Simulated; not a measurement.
# SiC: one change and its effect

System: SiC (12 atoms in the cell).
Method of the first run: DFT PBE, scalar-relativistic, plane waves, PAW, no spin polarisation.

The structure derives from an entry of the Crystallography Open Database. Text and figures count atoms from 1; the logs count them from 0 in places.

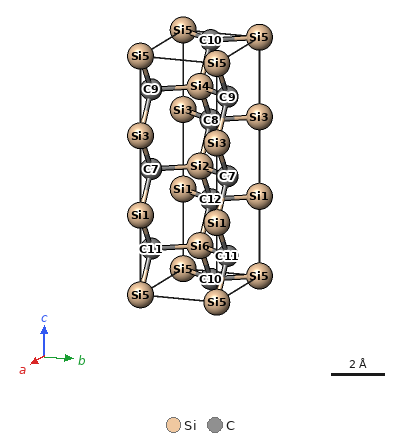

The structure as given in the input (ball-and-stick view of the cell of the calculation, seen slightly off an axis; atoms are numbered from 1 in the order of the input). An atom can appear more than once, as a periodic image.

Input file, the first run:
```yaml
crystal:
  lattice:
    - [4.37972819, 0.0, 0.0]
    - [0.0, 2.189864095, -2.189864095]
    - [0.0, 6.569592285, 6.569592285]
  atoms:
    - { symbol: Si, position: [0.0, 0.0, 0.3333333333] }
    - { symbol: Si, position: [0.5, 0.5, 0.5] }
    - { symbol: Si, position: [0.0, 0.0, 0.6666666667] }
    - { symbol: Si, position: [0.5, 0.5, 0.8333333333] }
    - { symbol: Si, position: [0.0, 0.0, 1.0] }
    - { symbol: Si, position: [0.5, 0.5, 0.1666666667] }
    - { symbol: C, position: [0.75, 0.0, 0.5] }
    - { symbol: C, position: [0.25, 0.5, 0.6666666667] }
    - { symbol: C, position: [0.75, 0.0, 0.8333333333] }
    - { symbol: C, position: [0.25, 0.5, 1.0] }
    - { symbol: C, position: [0.75, 0.0, 0.1666666667] }
    - { symbol: C, position: [0.25, 0.5, 0.3333333333] }
basis:
  ecutwfc: 420
kpoints:
  mp_grid: { grid: [6, 9, 3] }
hamiltonian:
  xc: pbe
scf:
  occupations: { method: gaussian, width: 0.05 }
output:
  forces: true
  stress: true
  eigenvalues: true
```

Command:
```bash
dft run input.yaml --threads 2 --pin off --max-ram 5120MiB --backend cpu --events-out ev --progress --plain --runs-dir out
```

Hardware: 2 threads of Intel Xeon (Granite Rapids), 32 GiB of memory available, shared host.

Output, shortened to warnings, some set-up lines, iterations and results (the first run):
```
Basis set: ecut = 420 eV, 2439 PW (Γ), exchange–correlation on 60×48×128 points (8 copies of the dense FFT grid, shifted against one another)
Symmetry: 24 space group operations
k-points: 40 of 162 (time reversal used)
Initial density: superposition of atomic densities (neutral atoms: chi_scale 0, normalization atom), corrected by the library's trained network
[...]
SCF iter   1: F=—  HF=-5322.960317 eV  |F-HF|=—  |Δ(HF+E_count)|=         —  Δρ=2.34e-3  dr2=7.31e-3  ethr=1.77e-3  ⟨swp⟩=6.5  Hψ=7207  notcnv=0  defer=21
SCF iter   2: F=—  HF=-5322.960296 eV  |F-HF|=—  |Δ(HF+E_count)|=   2.06e-5  Δρ=6.85e-4  dr2=3.61e-4  ethr=1.52e-5  ⟨swp⟩=2.1  Hψ=2570  notcnv=0  defer=77
SCF iter   3: F=—  HF=-5322.960580 eV  |F-HF|=—  |Δ(HF+E_count)|=   2.83e-4  Δρ=2.84e-4  dr2=4.91e-5  ethr=7.52e-7  ⟨swp⟩=2.8  Hψ=2350  notcnv=0  defer=16
SCF iter   4: F=—  HF=-5322.960668 eV  |F-HF|=—  |Δ(HF+E_count)|=   8.82e-5  Δρ=3.28e-5  dr2=7.82e-7  ethr=1.02e-7  ⟨swp⟩=2.0  Hψ=2034  notcnv=0  defer=16
SCF iter   5: F=-5322.960668 eV  HF=-5322.960668 eV  |F-HF|=4.86e-8  |Δ(HF+E_count)|=   6.61e-7  Δρ=6.45e-6  dr2=3.86e-8  ethr=1.63e-9  ⟨swp⟩=2.0  Hψ=2072  notcnv=0  defer=16
SCF iter   6: F=-5322.960668 eV  HF=-5322.960668 eV  |F-HF|=1.00e-10  |Δ(HF+E_count)|=   5.68e-8  Δρ=4.61e-7  dr2=1.96e-10  ethr=8.04e-11  ⟨swp⟩=6.7  Hψ=5537  notcnv=0
SCF 1 converged in 6 iterations: F = -5322.960668 eV  dr2 = 1.96e-10
SCF converged after 6 iterations
Free energy (F): -5322.960668 eV
Harris-Foulkes:  -5322.960668 eV  (|F-HF|=1.00e-10)
Internal energy: -5322.960668 eV  (E = F + TS)
E sigma→0 (E₀):  -5322.960668 eV
Fermi energy:    9.980298 eV
--- Per-component energies (eV) ---
  E_band       = 165.052173
  E_kinetic    = 809.511108
  E_local      = -631.902842  (includes V_loc(G=0)·N_el)
  E_nonlocal   = 309.982792
  E_hartree    = 193.224409
  E_xc         = -631.423072
  E_vxc        = -654.140668  (∫ρ·V_xc dr)
  E_paw        = -3672.127464  (= ΣΔE_a)
  E_vpaw       = -54.847160  (= ΣTr[D̂ρ^β])
  E_aug_tail   = 0.000068  (compensation charges beyond the density's cutoff)
  E_ewald      = -1700.225667
  E_smearing   = -0.000000  (= −TS)
  E_closure    = 0.000000  (closes the sum)
  Σ components = -5322.960668   (vs F -5322.960668, Δ=0.00e0)
--- Forces (eV/Å), atoms counted from 1 ---
  atom   1  Si     0.00000007    -0.00000000     0.00000000
  atom   2  Si     0.00000007    -0.00000000     0.00000000
  atom   3  Si     0.00000007    -0.00000000     0.00000000
  atom   4  Si     0.00000007    -0.00000000     0.00000000
  atom   5  Si     0.00000007    -0.00000000     0.00000000
  atom   6  Si     0.00000007     0.00000000     0.00000000
  atom   7  C     -0.00000027     0.00000000    -0.00000000
  atom   8  C     -0.00000027     0.00000000    -0.00000000
  atom   9  C     -0.00000027     0.00000000    -0.00000000
  atom  10  C     -0.00000027     0.00000000    -0.00000000
  atom  11  C     -0.00000027     0.00000000    -0.00000000
  atom  12  C     -0.00000027     0.00000000    -0.00000000
  max |Σ_I F_I| component: 1.22e-6 eV/Å
--- Stress (GPa, compression-positive) ---
       -0.005440      -0.000000       0.000000
       -0.000000       0.005196       0.000003
        0.000000       0.000003       0.005196
  P = ⅓ Tr σ = 0.0017 GPa (0.017 kbar)
```

The second run used a changed input.

The two runs side by side:

```csv
quantity,the first run,the second run
outcome,converged,converged
free energy per atom (eV),−443.5801,−443.5635
gap on the mesh (eV),1.37,1.38
pressure (GPa),0.00,−0.11
largest force (eV/Å),0.000,0.000
SCF iterations,6,6
irreducible k-points,40,40
plane waves at Γ,2439,1885
wall time (shared host),3.7 s,2.9 s
```

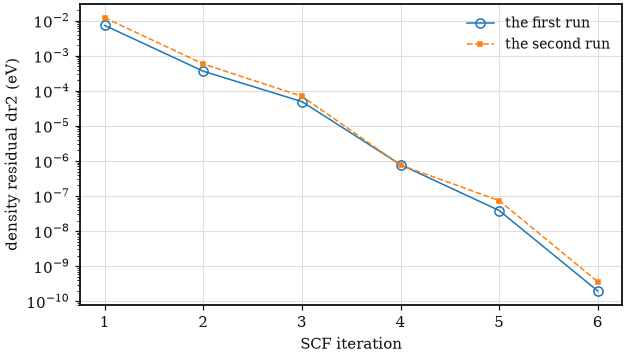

Convergence of the two runs: density residual dr2 against the SCF iteration. The first run takes 6 iterations in all, and the second run takes 6.

Which change of the input explains these differences?

The change (lines with − go, lines with + come):
```diff
-  ecutwfc: 420
+  ecutwfc: "350 eV"
```

The free energy of the second run is 16.6 meV per atom higher, which measures how much it depends on this numerical setting. More plane waves can only lower the energy of a fixed Hamiltonian, so the higher cutoff gives the lower value. The number of SCF iterations is the same. The plane waves at Γ go from 2439 to 1885.

Output, shortened to warnings, some set-up lines, iterations and results (the second run):
```
Warning: basis.ecutwfc = 350 eV is below the records' recommended 420 eV, and the density's cutoff is lower with it unless basis.ecutrho_ratio is high enough to keep the records' density cutoff: compare with a run at a higher cutoff
Basis set: ecut = 350 eV, 1885 PW (Γ), exchange–correlation on 54×40×120 points (8 copies of the dense FFT grid, shifted against one another)
Symmetry: 24 space group operations
k-points: 40 of 162 (time reversal used)
Initial density: superposition of atomic densities (neutral atoms: chi_scale 0, normalization atom), corrected by the library's trained network
[...]
SCF iter   1: F=—  HF=-5322.759552 eV  |F-HF|=—  |Δ(HF+E_count)|=         —  Δρ=3.66e-3  dr2=1.21e-2  ethr=1.77e-3  ⟨swp⟩=6.4  Hψ=7189  notcnv=0  defer=21
SCF iter   2: F=—  HF=-5322.760040 eV  |F-HF|=—  |Δ(HF+E_count)|=   4.88e-4  Δρ=1.34e-3  dr2=5.81e-4  ethr=2.51e-5  ⟨swp⟩=2.2  Hψ=2663  notcnv=0  defer=78
SCF iter   3: F=—  HF=-5322.760961 eV  |F-HF|=—  |Δ(HF+E_count)|=   9.21e-4  Δρ=5.20e-4  dr2=6.97e-5  ethr=1.21e-6  ⟨swp⟩=2.9  Hψ=2169  notcnv=0  defer=16
SCF iter   4: F=—  HF=-5322.761587 eV  |F-HF|=—  |Δ(HF+E_count)|=   6.26e-4  Δρ=3.28e-5  dr2=7.62e-7  ethr=1.45e-7  ⟨swp⟩=2.0  Hψ=2045  notcnv=0  defer=16
SCF iter   5: F=-5322.761588 eV  HF=-5322.761588 eV  |F-HF|=4.54e-8  |Δ(HF+E_count)|=   1.05e-6  Δρ=7.81e-6  dr2=7.41e-8  ethr=1.59e-9  ⟨swp⟩=2.0  Hψ=2158  notcnv=0  defer=16
SCF iter   6: F=-5322.761588 eV  HF=-5322.761588 eV  |F-HF|=1.35e-10  |Δ(HF+E_count)|=   6.61e-8  Δρ=6.36e-7  dr2=3.59e-10  ethr=1.54e-10  ⟨swp⟩=6.7  Hψ=5714  notcnv=0
SCF 1 converged in 6 iterations: F = -5322.761588 eV  dr2 = 3.59e-10
SCF converged after 6 iterations
Free energy (F): -5322.761588 eV
Harris-Foulkes:  -5322.761588 eV  (|F-HF|=1.35e-10)
Internal energy: -5322.761588 eV  (E = F + TS)
E sigma→0 (E₀):  -5322.761588 eV
Fermi energy:    9.979962 eV
--- Per-component energies (eV) ---
  E_band       = 165.048803
  E_kinetic    = 810.360839
  E_local      = -630.968923  (includes V_loc(G=0)·N_el)
  E_nonlocal   = 308.409048
  E_hartree    = 193.069656
  E_xc         = -631.764971
  E_vxc        = -654.596816  (∫ρ·V_xc dr)
  E_paw        = -3671.641823  (= ΣΔE_a)
  E_vpaw       = -54.294928  (= ΣTr[D̂ρ^β])
  E_aug_tail   = 0.000253  (compensation charges beyond the density's cutoff)
  E_ewald      = -1700.225667
  E_smearing   = -0.000000  (= −TS)
  E_closure    = 0.000000  (closes the sum)
  Σ components = -5322.761588   (vs F -5322.761588, Δ=0.00e0)
--- Forces (eV/Å), atoms counted from 1 ---
  atom   1  Si     0.00000024    -0.00000000     0.00000000
  atom   2  Si     0.00000024    -0.00000000     0.00000000
  atom   3  Si     0.00000024    -0.00000000     0.00000000
  atom   4  Si     0.00000024    -0.00000000     0.00000000
  atom   5  Si     0.00000024    -0.00000000     0.00000000
  atom   6  Si     0.00000024     0.00000000     0.00000000
  atom   7  C     -0.00000098     0.00000000    -0.00000000
  atom   8  C     -0.00000098     0.00000000    -0.00000000
  atom   9  C     -0.00000098     0.00000000    -0.00000000
  atom  10  C     -0.00000098     0.00000000    -0.00000000
  atom  11  C     -0.00000098     0.00000000    -0.00000000
  atom  12  C     -0.00000098     0.00000000    -0.00000000
  max |Σ_I F_I| component: 4.41e-6 eV/Å
--- Stress (GPa, compression-positive) ---
       -0.118843      -0.000000       0.000000
       -0.000000      -0.105302       0.000007
        0.000000       0.000007      -0.105302
  P = ⅓ Tr σ = -0.1098 GPa (-1.098 kbar)
```

For the second run: These settings are looser than, or depart from, a standard set-up, so the numbers are not reference values for this system. Warnings: the cutoff is below the recommended one. The mesh needn't hold the band edges, so the true gap of this method can differ.
